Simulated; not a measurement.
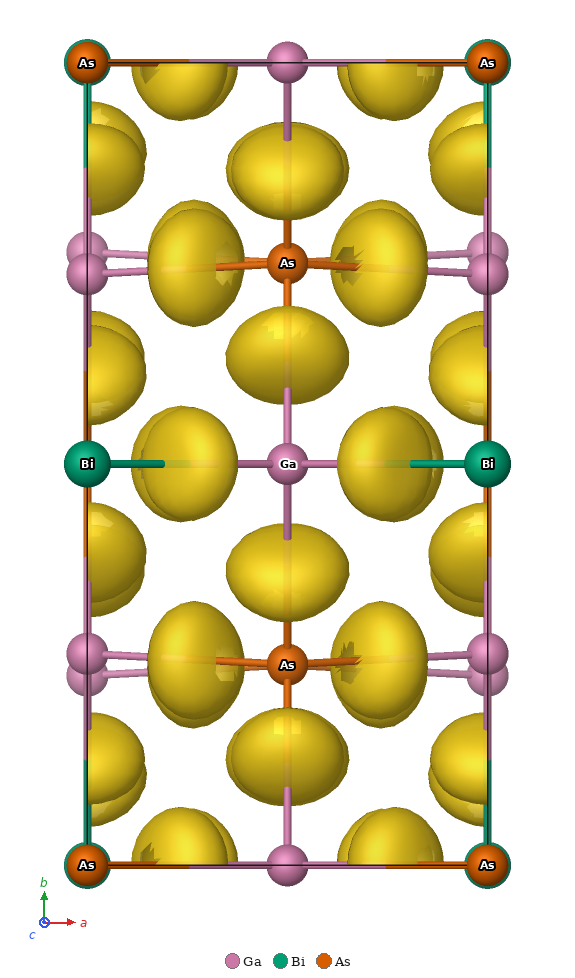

*Ga$_{4}$BiAs$_{3}$. Deformation density (self-consistent density less superposed neutral spherical atoms): yellow surfaces at +0.05, none at −0.05 e/Å³, in the conventional cell seen along the c axis (the regions close to the nuclei are left out). Cores are masked to 0.8 Å (Ga), 0.9 Å (Bi) and 0.8 Å (As).*

Space group Amm2; the calculation finds a residual pressure of about −3 GPa at this fixed cell. No gap opens at this level; semilocal functionals can close small gaps. The cell comes from a database of computed structures, not from a measurement.

Computed with an electronic-structure code, DFT PBEsol, scalar-relativistic, plane waves, PAW.

In a PAW calculation such maps are meaningful between the atoms, not at the nuclei.

**What does the deformation density say about the bonding?**

As–Ga (2.48 Å): Δρ is +0.12 e/Å³ at the midpoint, with a peak of 0.13 e/Å³ 1.1 Å from As: a build-up of bond charge. Bi–Ga (2.67 Å): Δρ is +0.1 e/Å³ at the midpoint, where it peaks: a build-up of bond charge. Over the whole cell, outside the masked cores, the largest gain, 0.13 e/Å³, lies 1.2 Å from an arsenic nucleus and 1.3 Å from a gallium one, and the largest loss lies at the edge of the masked core of Ga. The rearranged charge, half the integral of |Δρ|, is about 0.22 e an atom. Bader charges: Ga +0.42 to +0.63, Bi −0.27 and As −0.62 e.

Timing: the run behind this (8 atoms in its input) took 3.1 min (wall time) on 2 threads of Arm Neoverse N1. Launch command: `dft run input.yaml --threads 2 --pin off --max-ram 4096MiB --backend cpu --events-out ev --progress --plain --runs-dir out`. The host was shared, so the time is rough. The program was a development build.
